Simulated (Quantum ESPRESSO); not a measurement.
## Energy of FeClO along an even scaling of the cell

System: FeClO (Pmmn, 6 atoms in the cell).
Method: Kohn-Sham DFT of a periodic cell, PBEsol, GBRV 1.5 PBEsol, spin-polarised (Quantum ESPRESSO 7.5).

The 7 runs differ only in the geometry, by an even scaling of the cell at fixed fractional positions. The structure derives from an entry of the Crystallography Open Database.

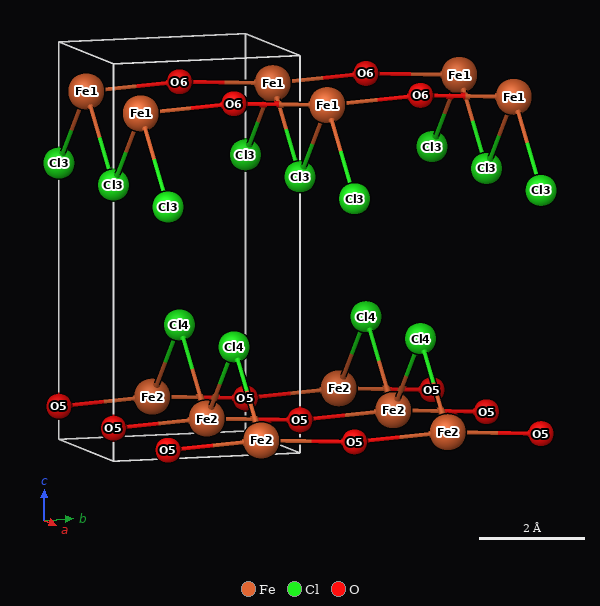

Figure 1. The structure of run 4 (ball-and-stick view of the cell of the calculation, repeated 2 × 2 × 1, seen slightly off an axis; atoms are numbered from 1 in the order of the input). An atom can appear more than once, as a periodic image.

**Input of run 4**
```
&CONTROL
  calculation = 'scf'
  prefix = 'pwscf'
  outdir = './tmp'
  pseudo_dir = './pseudo'
  tprnfor = .true.
  tstress = .true.
  disk_io = 'nowf'
/
&SYSTEM
  ibrav = 0
  nat = 6
  ntyp = 3
  ecutwfc = 56
  ecutrho = 448
  nbnd = 42
  occupations = 'smearing'
  smearing = 'fd'
  degauss = 0.00367493
  nspin = 2
  starting_magnetization(1) = 0.1875
  starting_magnetization(2) = 0
  starting_magnetization(3) = 0
/
&ELECTRONS
  conv_thr = 1.2d-09
  electron_maxstep = 120
  mixing_beta = 0.3
/
ATOMIC_SPECIES
Fe    55.8450 fe_pbesol_v1.5.uspp.F.UPF
Cl    35.4500 cl_pbesol_v1.4.uspp.F.UPF
O     15.9990 o_pbesol_v1.2.uspp.F.UPF
CELL_PARAMETERS angstrom
   3.3000000000    0.0000000000    0.0000000000
   0.0000000000    3.7500000000    0.0000000000
   0.0000000000    0.0000000000    7.6500000000
ATOMIC_POSITIONS crystal
Fe     0.5000000000    0.0000000000    0.9030000000
Fe     0.0000000000    0.5000000000    0.0970000000
Cl     0.0000000000    0.0000000000    0.6950000000
Cl     0.5000000000    0.5000000000    0.3050000000
O      0.0000000000    0.0000000000    0.0830000000
O      0.5000000000    0.5000000000    0.9170000000
K_POINTS automatic
8 7 4 0 0 0
```

Command:
```bash
OMP_NUM_THREADS=1 mpirun -n 2 pw.x -nk 2 -in pw.in > pw.out
```

Run 3 differs from it as follows:
```diff
-   3.3000000000    0.0000000000    0.0000000000
-   0.0000000000    3.7500000000    0.0000000000
-   0.0000000000    0.0000000000    7.6500000000
+   3.2778516817    0.0000000000    0.0000000000
+   0.0000000000    3.7248314564    0.0000000000
+   0.0000000000    0.0000000000    7.5986561711
```

**Results, with one run withheld**

```csv
run,volume per atom (Å³),"free energy per atom, from the lowest run given (meV)",pressure (GPa)
1,14.831,29.83,8.71
2,15.147,15.36,5.96
3,15.463,?,?
4,15.778,1.02,1.44
5,16.094,0.00,−0.41
6,16.409,2.37,−2.06
7,16.725,7.83,−3.50
```

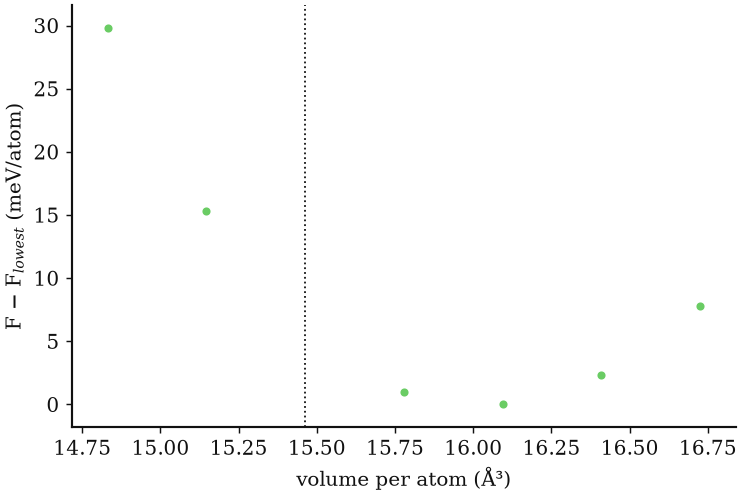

Figure 2. Free energy per atom of the runs given; the dotted line marks run 3.

What should run 3 give?

A cubic polynomial in V^(−2/3) (the Birch–Murnaghan form), fitted to the 6 runs given, misses them by at most 0.02 meV per atom. With x = V^(−2/3) − 0.15877 Å⁻², it reads F = 0.77225 + 1209.2 x + 4.2283e+05 x² + 1.9762e+06 x³ (meV per atom). At run 3 it gives 5.96 meV per atom, and the run itself gives 5.98. The slope of the fit gives a pressure −dF/dV of 3.59 GPa there, and the run prints 3.53 GPa. The two needn't agree exactly: the fit is approximate, and the printed stress carries an error of its own. The fit has its minimum at 16.025 Å³ per atom, where V d²F/dV² gives 91.1 GPa. Cell shape and fractional positions are held, so this is the stiffness under even scaling; the relaxed bulk modulus wasn't computed and can be far lower in a crystal of layers, chains or molecules like this one.

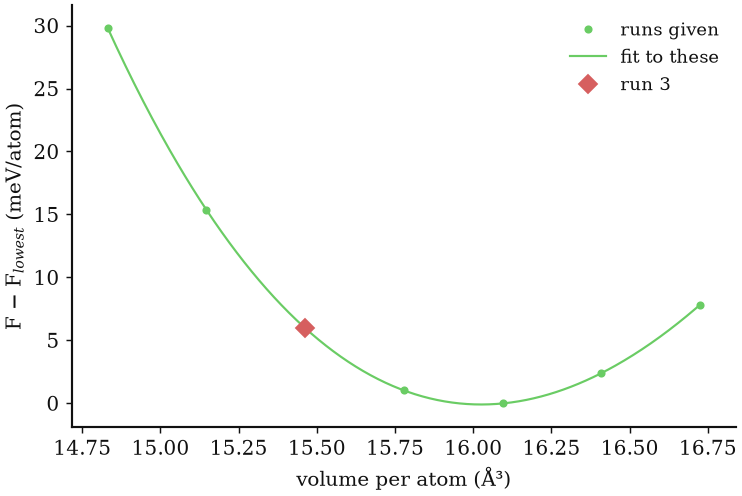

Figure 3. The fit and the withheld run.

**Some lines of the output (run 3)**
```
[...]
     total energy              =    -631.37204352 Ry
     total energy              =    -631.37414013 Ry
     total energy              =    -631.37448164 Ry
     total energy              =    -631.37448121 Ry
     total energy              =    -631.37450847 Ry
     total energy              =    -631.37451054 Ry
     total energy              =    -631.37451099 Ry
     total energy              =    -631.37451108 Ry
     total energy              =    -631.37451112 Ry
     the Fermi energy is     6.7996 ev
!    total energy              =    -631.37451116 Ry
     The total energy is F=E-TS. E is the sum of the following terms:
     Computing stress (Cartesian axis) and pressure
          total   stress  (Ry/bohr**3)                   (kbar)     P=       35.25
```

Notes on the run: negative rho.

Time and hardware: 7 timed runs behind this (PBEsol single point; inputs of 6 atoms) took 4.1 to 4.5 min of wall time each (median 4.3 min), on 2 MPI ranks of Arm Neoverse V2. The hosts were shared with other jobs, which can slow a run.
